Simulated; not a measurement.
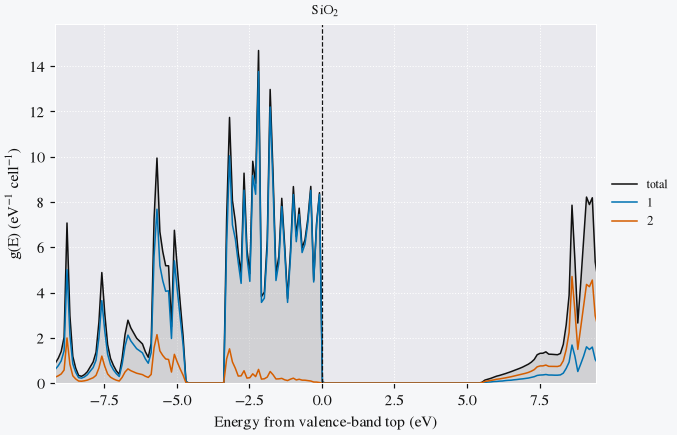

Density of states. Energies are counted from the top of the valence band. The partial curves are projected on Löwdin-orthogonalised atomic shells.

Structure: SiO$_{2}$, space group P6_422 (No. 181), 9 atoms in the cell; a = 5.061 Å, c = 5.541 Å (hexagonal axes).

Computed with an electronic-structure code: LDA, built-in PAW, no spin polarisation, no spin-orbit coupling, 6×6×5 k mesh in the self-consistent step, 420 eV cutoff.

Question: The numbered curves are projections. Which is which? The candidates: O, Si.

Answer: 1 is O; 2 is Si.

Question: Metal or insulator, going by the density of states?

Answer: There is a gap; over the k points computed it is 5.44 eV.

The density of states comes from the program's own step for it, whose mesh and broadening can differ from those of the self-consistent step. Odd divisions of the mesh miss points on the zone boundary, where band edges often lie, so the gap on the mesh can be too wide. The PAW data sets were made with another functional. LDA, GGA and most meta-GGA functionals understate gaps. The usual form of SiO2 is α-quartz.

Time and hardware: the run behind this (9 atoms in its input) took 9.3 s (wall time) on 4 threads of Arm Neoverse V2, with a peak memory of 0.5 GiB. Launch command: `dft run input.yaml --threads 4 --pin off --max-ram 11264MiB --backend cpu --events-out ev --progress --plain --runs-dir out`. The host was shared with other jobs. The program was a development build.
